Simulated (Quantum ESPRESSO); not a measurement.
# CoSi: band-structure run (part 3 of 3)

CoSi (P2₁3, 8 atoms in the cell); Kohn-Sham DFT of a periodic cell, LDA, GBRV 1.5 LDA, spin-polarised (Quantum ESPRESSO 7.5); cutoff 761.92 eV, 6×6×6 k-mesh, fermi-dirac of 0.05 eV, collinear spins. The structure derives from an entry of the Crystallography Open Database.

Geometry of the input (Å; fractional positions):
```
4.4380  0.0000  0.0000
0.0000  4.4380  0.0000
0.0000  0.0000  4.4380
Co 0.8600  0.6400  0.3600
Co 0.6400  0.3600  0.8600
Co 0.3600  0.8600  0.6400
Co 0.1400  0.1400  0.1400
Si 0.1570  0.3430  0.6570
Si 0.3430  0.6570  0.1570
Si 0.6570  0.1570  0.3430
Si 0.8430  0.8430  0.8430
```

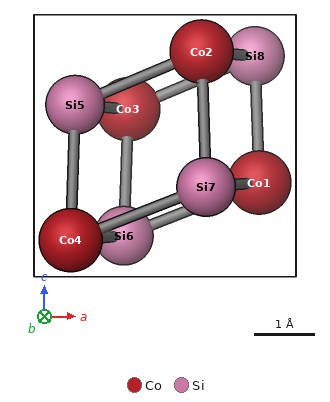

Fig. 1: The structure as given in the input (ball-and-stick view of the cell of the calculation, along the b axis; atoms are numbered from 1 in the order of the input). An atom can appear more than once, as a periodic image.

Output, continued:
```
   -77.9125 -77.9030 -77.9009 -77.8999 -41.7206 -41.7167 -41.7082 -41.6749
   -41.6530 -41.6478 -41.6347 -41.6065 -41.6046 -41.5935 -41.5934 -41.5905
     2.7340   6.9003   8.1261   8.7188  10.1524  10.8057  11.4142  11.6673
    11.9880  12.7523  13.0759  13.0812  13.2727  13.3008  13.3715  13.3826
    13.6988  13.7715  14.0725  15.0179  15.0925  15.3114  15.3634  15.4512
    15.8918  16.0538  16.5778  17.9761  18.1143  18.4030  18.5570  19.4461
    19.9725  20.0177  20.3424  21.3611  21.7215  22.9215  23.1185  23.4763
    23.4819  24.3872

          k = 0.0000 0.0000 0.3333 (  4128 PWs)   bands (ev):

   -77.9108 -77.9056 -77.9004 -77.8996 -41.7224 -41.7191 -41.6990 -41.6808
   -41.6567 -41.6527 -41.6229 -41.6059 -41.5992 -41.5982 -41.5963 -41.5914
     3.3409   5.5585   8.4890   9.2081  10.0000  10.9301  11.0412  11.4306
    12.2292  12.3987  13.0490  13.1897  13.3285  13.3759  13.4532  13.5081
    13.6683  13.9885  14.1676  14.6608  15.0432  15.1962  15.3918  15.4777
    15.7482  15.8484  17.0165  17.5315  17.6461  17.8316  19.0069  19.9145
    20.3202  20.4159  20.9105  21.6836  21.8102  22.0968  22.3976  23.3103
    24.5567  25.3650

          k = 0.0000 0.0000-0.5000 (  4140 PWs)   bands (ev):

   -77.9083 -77.9083 -77.8998 -77.8998 -41.7216 -41.7216 -41.6894 -41.6894
   -41.6563 -41.6563 -41.6119 -41.6119 -41.5989 -41.5989 -41.5943 -41.5943
     4.3103   4.3103   8.9948   8.9948  10.4138  10.4138  11.1283  11.1283
    12.5058  12.5058  13.0143  13.0143  13.2929  13.2929  13.4109  13.4109
    13.9294  13.9294  14.4099  14.4099  15.0903  15.0903  15.4676  15.4676
    15.6664  15.6664  17.1452  17.1452  17.6009  17.6009  20.4478  20.4478
    20.4953  20.4953  21.0346  21.0346  21.7391  21.7391  22.4244  22.4244
    25.1875  25.1875

          k = 0.0000 0.1667 0.1667 (  4160 PWs)   bands (ev):

   -77.9119 -77.9037 -77.9011 -77.8997 -41.7220 -41.7156 -41.7063 -41.6770
   -41.6557 -41.6471 -41.6331 -41.6048 -41.6028 -41.5978 -41.5936 -41.5888
     2.9383   6.7583   7.6144   9.0377  10.0753  10.8451  11.1432  11.6709
    12.1741  12.7402  12.8891  13.2548  13.2929  13.3480  13.4126  13.4874
    13.6695  13.8426  14.1921  14.9753  15.0233  15.1998  15.3265  15.4701
    15.7965  16.0833  16.6660  17.8394  17.9417  18.3924  18.6340  18.9101
    20.0789  20.3074  21.0434  21.2644  21.6706  21.7756  23.3405  23.6690
    24.8509  25.3825

          k = 0.0000 0.1667 0.3333 (  4158 PWs)   bands (ev):

   -77.9103 -77.9056 -77.9008 -77.8997 -41.7222 -41.7172 -41.6997 -41.6828
   -41.6574 -41.6511 -41.6257 -41.6071 -41.6013 -41.5966 -41.5951 -41.5886
     3.5392   5.7029   7.8005   9.1081  10.1007  10.4062  11.3597  11.7723
    12.0993  12.4918  12.9056  13.1575  13.2753  13.3866  13.5399  13.6668
    13.7773  14.0535  14.2680  14.6829  14.9620  15.0573  15.3208  15.4798
    15.6462  15.9222  16.9447  17.5678  17.7913  18.4248  18.9002  19.0639
    19.9022  20.2780  20.4102  21.7504  22.2899  22.4900  23.6356  24.1012
    24.8514  25.5531

          k = 0.0000 0.1667-0.5000 (  4180 PWs)   bands (ev):

   -77.9081 -77.9081 -77.9001 -77.9001 -41.7202 -41.7202 -41.6910 -41.6910
   -41.6556 -41.6556 -41.6161 -41.6161 -41.5983 -41.5983 -41.5912 -41.5912
     4.4953   4.4953   8.4546   8.4546  10.3549  10.3549  11.4474  11.4474
    12.3957  12.3957  12.8936  12.8936  13.3936  13.3936  13.5561  13.5561
    13.9831  13.9831  14.4548  14.4548  14.9823  14.9823  15.4015  15.4015
    15.7238  15.7238  17.1106  17.1106  18.0538  18.0538  19.4033  19.4033
    19.7860  19.7860  21.5099  21.5099  22.8703  22.8703  23.3804  23.3804
    25.0180  25.0180

          k = 0.0000 0.3333 0.3333 (  4164 PWs)   bands (ev):

   -77.9091 -77.9061 -77.9011 -77.9001 -41.7202 -41.7151 -41.6996 -41.6881
   -41.6568 -41.6508 -41.6275 -41.6149 -41.5993 -41.5955 -41.5910 -41.5863
     4.1193   5.8572   6.8818   8.3035  10.4134  10.5824  11.3896  11.6790
    12.2243  12.4761  12.6572  12.9263  13.3223  13.5256  13.6775  13.8766
    13.9491  14.1582  14.3961  14.6673  14.7703  14.8390  15.2085  15.3081
    15.6948  15.9898  16.8926  17.4612  18.1792  18.4979  18.7509  19.0062
    19.6133  20.0744  20.7575  21.0959  23.5242  23.8116  24.3744  24.9775
    25.5418  26.2501

          k = 0.0000 0.3333-0.5000 (  4180 PWs)   bands (ev):

   -77.9074 -77.9074 -77.9007 -77.9007 -41.7169 -41.7169 -41.6949 -41.6949
   -41.6539 -41.6539 -41.6230 -41.6230 -41.5968 -41.5968 -41.5871 -41.5871
     5.0178   5.0178   7.3330   7.3330  10.6873  10.6873  11.6520  11.6520
    12.1428  12.1428  12.6672  12.6672  13.5057  13.5057  13.7790  13.7790
    14.1668  14.1668  14.4821  14.4821  14.7689  14.7689  15.2082  15.2082
    15.9487  15.9487  16.9033  16.9033  18.3866  18.3866  18.7193  18.7193
    20.1190  20.1190  21.8038  21.8038  23.1872  23.1872  24.7186  24.7186
    25.8308  25.8308

          k = 0.0000-0.5000-0.5000 (  4196 PWs)   bands (ev):

   -77.9071 -77.9071 -77.9011 -77.9011 -41.7147 -41.7147 -41.6973 -41.6973
   -41.6527 -41.6527 -41.6262 -41.6262 -41.5961 -41.5961 -41.5855 -41.5855
     5.5374   5.5374   6.5652   6.5652  11.0704  11.0704  11.6145  11.6145
    11.8641  11.8641  12.5959  12.5959  13.5039  13.5039  13.9984  13.9984
    14.3259  14.3259  14.3989  14.3989  14.6100  14.6100  15.1225  15.1225
    16.1155  16.1155  16.7090  16.7090  18.1284  18.1284  18.6219  18.6219
    21.2612  21.2612  22.3508  22.3508  22.6541  22.6541  23.8397  23.8397
    26.9430  26.9430

          k = 0.1667 0.1667 0.1667 (  4163 PWs)   bands (ev):

   -77.9114 -77.9041 -77.9013 -77.8996 -41.7223 -41.7147 -41.7055 -41.6791
   -41.6571 -41.6461 -41.6332 -41.6037 -41.6020 -41.5999 -41.5930 -41.5881
     3.1407   6.7151   7.4268   8.7141  10.2091  10.8835  10.8882  11.6626
    12.3245  12.6565  13.0885  13.1453  13.3011  13.3262  13.3449  13.6904
    13.7308  13.8985  14.2403  14.9492  14.9760  15.1756  15.1915  15.4724
    15.7362  16.1020  16.6556  17.5650  17.9034  18.3227  19.1568  19.4430
    19.7190  20.0488  20.4351  21.1808  22.0392  22.7467  23.7402  23.7743
    23.9514  25.7403

          k = 0.1667 0.1667 0.3333 (  4161 PWs)   bands (ev):

   -77.9099 -77.9056 -77.9011 -77.8998 -41.7216 -41.7159 -41.7005 -41.6848
   -41.6574 -41.6495 -41.6278 -41.6098 -41.6009 -41.5955 -41.5934 -41.5877
     3.7354   5.8443   7.6081   8.7648   9.6069  10.5621  11.3038  11.7989
    12.1900  12.5281  13.0183  13.1666  13.2729  13.3866  13.4961  13.7054
    13.8799  14.0813  14.3080  14.6970  14.9347  14.9994  15.2164  15.4164
    15.6239  15.9434  16.8643  17.5778  17.9230  18.5293  18.9963  19.2652
    19.4284  20.4854  20.9482  21.5923  22.2262  22.9420  23.6850  24.0844
    25.0796  25.8577

          k = 0.1667 0.1667-0.5000 (  4196 PWs)   bands (ev):

   -77.9078 -77.9078 -77.9004 -77.9004 -41.7191 -41.7191 -41.6927 -41.6927
   -41.6546 -41.6546 -41.6189 -41.6189 -41.5976 -41.5976 -41.5896 -41.5896
     4.6774   4.6774   8.2537   8.2537   9.8896   9.8896  11.7835  11.7835
    12.2149  12.2149  13.0659  13.0659  13.3461  13.3461  13.6089  13.6089
    14.0073  14.0073  14.5008  14.5008  14.9187  14.9187  15.3060  15.3060
    15.7298  15.7298  17.2970  17.2970  17.9832  17.9832  18.9964  18.9964
    20.7850  20.7850  21.3565  21.3565  22.3750  22.3750  24.2660  24.2660
    25.2804  25.2804

          k = 0.1667 0.3333 0.3333 (  4190 PWs)   bands (ev):

   -77.9087 -77.9059 -77.9015 -77.9004 -41.7195 -41.7143 -41.7009 -41.6901
   -41.6558 -41.6487 -41.6291 -41.6168 -41.5988 -41.5946 -41.5902 -41.5864
     4.3084   5.9998   6.9717   8.2780   9.3460  10.3986  11.2875  11.9415
    12.0950  12.5977  12.7961  13.0619  13.3268  13.4410  13.5801  13.8267
    13.9977  14.2131  14.4509  14.6736  14.7822  14.8619  15.1383  15.2491
    15.6844  15.9620  16.6666  17.3012  18.1389  18.8022  19.2959  19.4916
    20.0707  20.6971  21.1741  21.2400  22.5138  23.8698  24.1718  24.5233
    25.3431  26.1965

          k = 0.1667 0.3333-0.5000 (  4192 PWs)   bands (ev):

   -77.9071 -77.9071 -77.9011 -77.9011 -41.7162 -41.7162 -41.6966 -41.6966
   -41.6520 -41.6520 -41.6244 -41.6244 -41.5962 -41.5962 -41.5871 -41.5871
     5.1910   5.1910   7.4173   7.4173   9.8572   9.8572  11.6060  11.6060
    12.3193  12.3193  12.8693  12.8693  13.4452  13.4452  13.6781  13.6781
    14.2248  14.2248  14.5544  14.5544  14.7619  14.7619  15.1618  15.1618
    15.8628  15.8628  16.7920  16.7920  18.4246  18.4246  19.7374  19.7374
    20.4626  20.4626  21.9423  21.9423  22.9168  22.9168  24.2671  24.2671
    25.7803  25.7803

          k = 0.1667-0.5000-0.5000 (  4172 PWs)   bands (ev):

   -77.9067 -77.9067 -77.9015 -77.9015 -41.7142 -41.7142 -41.6992 -41.6992
   -41.6504 -41.6504 -41.6273 -41.6273 -41.5954 -41.5954 -41.5861 -41.5861
     5.6972   5.6972   6.7070   6.7070  10.1334  10.1334  11.1679  11.1679
    12.5810  12.5810  12.6774  12.6774  13.3973  13.3973  13.8286  13.8286
    14.3884  14.3884  14.5204  14.5204  14.6576  14.6576  15.0860  15.0860
    15.9688  15.9688  16.5488  16.5488  18.6582  18.6582  19.4856  19.4856
    21.5065  21.5065  22.3781  22.3781  22.7003  22.7003  23.8299  23.8299
    26.0138  26.0138

          k = 0.3333 0.3333 0.3333 (  4197 PWs)   bands (ev):

   -77.9075 -77.9056 -77.9021 -77.9011 -41.7173 -41.7128 -41.7030 -41.6952
   -41.6524 -41.6454 -41.6315 -41.6218 -41.5970 -41.5932 -41.5891 -41.5866
     4.8567   6.2619   6.9718   7.9638   8.7756   9.7029  10.6856  11.4678
    12.3872  12.7899  12.9826  13.1086  13.2887  13.4660  13.4846  13.6764
    14.1627  14.3997  14.6195  14.7132  14.7361  14.9454  14.9642  15.1338
    15.7098  15.8971  16.4085  16.8137  18.7066  19.8457  19.9418  20.5985
    20.6811  20.6972  21.7945  22.1351  22.6115  23.1808  23.8190  23.8751
    25.4758  26.2292

          k = 0.3333 0.3333-0.5000 (  4162 PWs)   bands (ev):

   -77.9062 -77.9062 -77.9020 -77.9020 -41.7142 -41.7142 -41.7008 -41.7008
   -41.6476 -41.6476 -41.6282 -41.6282 -41.5945 -41.5945 -41.5875 -41.5875
     5.6759   5.6759   7.3760   7.3760   9.1111   9.1111  10.7515  10.7515
    12.7022  12.7022  13.0593  13.0593  13.3475  13.3475  13.5544  13.5544
    14.4175  14.4175  14.6717  14.6717  14.8234  14.8234  15.0392  15.0392
    15.8077  15.8077  16.4404  16.4404  19.3991  19.3991  20.6711  20.6711
    21.4622  21.4622  22.0223  22.0223  22.7750  22.7750  24.2246  24.2246
    25.2746  25.2746

          k = 0.3333-0.5000-0.5000 (  4180 PWs)   bands (ev):

   -77.9056 -77.9056 -77.9026 -77.9026 -41.7124 -41.7124 -41.7037 -41.7037
   -41.6445 -41.6445 -41.6311 -41.6311 -41.5933 -41.5933 -41.5879 -41.5879
     6.1491   6.1491   6.9697   6.9697   9.1778   9.1778  10.1522  10.1522
    12.8775  12.8775  13.0571  13.0571  13.2667  13.2667  13.5236  13.5236
    14.5824  14.5824  14.7426  14.7426  14.8087  14.8087  14.9861  14.9861
    15.8471  15.8471  16.2229  16.2229  19.9751  19.9751  20.9177  20.9177
    21.9250  21.9250  22.5875  22.5875  22.7169  22.7169  24.0057  24.0057
    25.4419  25.4419

          k =-0.5000-0.5000-0.5000 (  4224 PWs)   bands (ev):

   -77.9041 -77.9041 -77.9041 -77.9041 -41.7087 -41.7087 -41.7087 -41.7087
   -41.6373 -41.6373 -41.6373 -41.6373 -41.5905 -41.5905 -41.5905 -41.5905
     6.7475   6.7475   6.7475   6.7475   9.2280   9.2280   9.2280   9.2280
    13.1049  13.1049  13.1049  13.1049  13.2692  13.2692  13.2692  13.2692
    14.7875  14.7875  14.7875  14.7875  14.9118  14.9118  14.9118  14.9118
    15.9247  15.9247  15.9247  15.9247  21.4186  21.4186  21.4186  21.4186
    21.8310  21.8310  21.8310  21.8310  23.9070  23.9070  23.9070  23.9070
    25.5236  25.5236

          k = 0.0000 0.3333 0.1667 (  4158 PWs)   bands (ev):

   -77.9103 -77.9056 -77.9008 -77.8997 -41.7222 -41.7172 -41.6997 -41.6828
   -41.6574 -41.6511 -41.6257 -41.6071 -41.6013 -41.5965 -41.5951 -41.5887
     3.5392   5.7028   7.7964   9.1073  10.1280  10.4757  11.3315  11.4930
    12.2161  12.5176  13.0368  13.1784  13.2426  13.4430  13.5742  13.6651
    13.6746  14.0522  14.2342  14.6765  14.9938  15.0578  15.3034  15.4636
    15.6428  15.8964  17.0190  17.6673  17.8070  18.3132  18.7574  19.2803
    19.6761  20.2725  20.4570  21.8124  22.1844  22.5149  23.6940  24.2689
    25.0314  25.3780

          k = 0.0000-0.5000 0.1667 (  4180 PWs)   bands (ev):

   -77.9081 -77.9081 -77.9001 -77.9001 -41.7202 -41.7202 -41.6910 -41.6910
   -41.6556 -41.6556 -41.6161 -41.6161 -41.5982 -41.5982 -41.5913 -41.5913
     4.4952   4.4952   8.4455   8.4455  10.5201  10.5201  11.1456  11.1456
    12.4696  12.4696  13.1032  13.1032  13.2657  13.2657  13.6197  13.6197
    13.9307  13.9307  14.4429  14.4429  14.9928  14.9928  15.3673  15.3673
    15.6874  15.6874  17.4095  17.4095  17.8095  17.8095  19.3547  19.3547
    19.7810  19.7810  21.4570  21.4570  23.0312  23.0312  23.4594  23.4594
    24.8118  24.8118

          k = 0.0000-0.5000 0.3333 (  4180 PWs)   bands (ev):

   -77.9074 -77.9074 -77.9007 -77.9007 -41.7169 -41.7169 -41.6949 -41.6949
   -41.6538 -41.6538 -41.6230 -41.6230 -41.5968 -41.5968 -41.5872 -41.5872
     5.0176   5.0176   7.3313   7.3313  10.9386  10.9386  11.1633  11.1633
    12.3916  12.3916  12.7001  12.7001  13.4039  13.4039  13.9636  13.9636
    14.0805  14.0805  14.4978  14.4978  14.7277  14.7277  15.1853  15.1853
    15.8751  15.8751  17.0893  17.0893  18.3954  18.3954  18.6617  18.6617
    19.9180  19.9180  21.8469  21.8469  23.5928  23.5928  24.5157  24.5157
    25.7021  25.7021

          k =-0.1667-0.5000 0.3333 (  4192 PWs)   bands (ev):

   -77.9071 -77.9071 -77.9011 -77.9011 -41.7162 -41.7162 -41.6967 -41.6967
   -41.6520 -41.6520 -41.6244 -41.6244 -41.5962 -41.5962 -41.5872 -41.5872
     5.1909   5.1909   7.4160   7.4160   9.8782   9.8782  11.5205  11.5205
    12.3793  12.3793  12.9107  12.9107  13.3492  13.3492  13.7828  13.7828
    14.1953  14.1953  14.5597  14.5597  14.7514  14.7514  15.1460  15.1460
    15.8320  15.8320  16.8538  16.8538  18.4632  18.4632  19.6780  19.6780
    20.3806  20.3806  21.8425  21.8425  23.3391  23.3391  24.1482  24.1482
    25.4858  25.4858

     the Fermi energy is    16.1804 ev

!    total energy              =   -1232.32009944 Ry
     estimated scf accuracy    <          7.2E-11 Ry
     smearing contrib. (-TS)   =      -0.00106443 Ry
     internal energy E=F+TS    =   -1232.31903501 Ry

     The total energy is F=E-TS. E is the sum of the following terms:
     one-electron contribution =    -813.42484994 Ry
     hartree contribution      =     458.16153215 Ry
     xc contribution           =    -147.27644671 Ry
     ewald contribution        =    -729.77927050 Ry

     total magnetization       =     0.00 Bohr mag/cell
     absolute magnetization    =     0.00 Bohr mag/cell

     convergence has been achieved in  17 iterations

     Forces acting on atoms (cartesian axes, Ry/au):

     atom    1 type  1   force =    -0.00328676    0.00328676   -0.00328676
     atom    2 type  1   force =     0.00328676   -0.00328676   -0.00328676
     atom    3 type  1   force =    -0.00328676   -0.00328676    0.00328676
     atom    4 type  1   force =     0.00328676    0.00328676    0.00328676
     atom    5 type  2   force =     0.00280869   -0.00280869    0.00280869
     atom    6 type  2   force =    -0.00280869    0.00280869    0.00280869
     atom    7 type  2   force =     0.00280869    0.00280869   -0.00280869
     atom    8 type  2   force =    -0.00280869   -0.00280869   -0.00280869

     Total force =     0.014977     Total SCF correction =     0.000028

     Computing stress (Cartesian axis) and pressure

          total   stress  (Ry/bohr**3)                   (kbar)     P=     -128.71
  -0.00087498   0.00000000   0.00000000         -128.71        0.00        0.00
   0.00000000  -0.00087498   0.00000000            0.00     -128.71        0.00
   0.00000000   0.00000000  -0.00087498            0.00        0.00     -128.71

=------------------------------------------------------------------------------=
   JOB DONE.
=------------------------------------------------------------------------------=
```

Key numbers:

- outcome: converged
- space group (tolerance 0.01 Å): P2₁3 (198)
- electrons treated: 84
- free energy: −16766.5691 eV
- Fermi energy: 16.180 eV
- gap on the k-point mesh: none (metallic)
- net moment of the cell: 0.00 μB
- integrated absolute moment: 0.00 μB
- pressure: −12.87 GPa
- largest force (length of the vector): 0.146 eV/Å
- hardware: 2 threads of Arm Neoverse V1, 24 GiB of memory available, shared host
- wall time: 9.8 min (CPU time 20 min)
- peak memory: 0.7 GiB

The cell is under a tension of 12.9 GPa at this level, so it is not at its volume of zero pressure.
